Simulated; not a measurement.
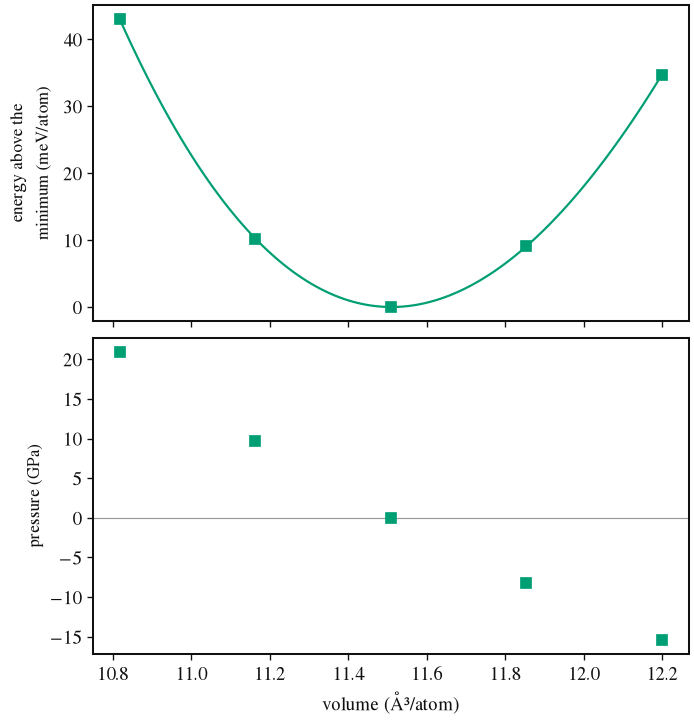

The plot gives the computed energy above the minimum and pressure against volume for TaN, space group P6/mmm (No. 191).

Cell as given: a = 5.240 Å, b = 5.240 Å, c = 2.904 Å, α = 90.00°, β = 90.00°, γ = 120.00°; 6 atoms.

Calculation: third-order Birch-Murnaghan fit to density functional energies at scaled volumes of the given relaxed cell, shape and atoms relaxed at each volume (as far as symmetry leaves them free); energies count from the fitted minimum; plane waves with PAW datasets, Γ-centred k mesh. Level: r2SCAN, no spin polarisation.

```json
{"setting": "wave cutoff", "value": "500 eV"}
{"setting": "k mesh", "value": "9×9×12"}
{"setting": "occupations", "value": "Gaussian"}
{"setting": "smearing width", "value": "0.1 eV"}
```

How stiff is the solid, and where is its volume at rest?

Answer. A third-order Birch–Murnaghan fit gives V0 = 11.51 Å³/atom, B0 = 298 GPa and B′ = 4.1.

Read off the course of the pressure.

Answer. It falls from 20.92 GPa at volume 10.819 Å³/atom to −15.37 GPa at 12.200 Å³/atom, and changes sign near 11.51 Å³/atom.

The computed values:

```tsv
volume (Å³/atom)	energy above the minimum (meV/atom)	pressure (GPa)
10.819	43.0	20.92
11.164	10.2	9.66
11.509	0.0	0.02
11.854	9.1	-8.28
12.200	34.7	-15.37
```

Wall-clock times with 6 atoms in the input, where recorded: r2SCAN fixed-volume relaxation (4 runs), 1.7 to 1.9 min each; r2SCAN cell relaxation, 2.2 min. They ran on one thread of Arm Neoverse V1. The times give a sense of scale, and aren't a controlled comparison. The hosts were shared, and the program was a development build.
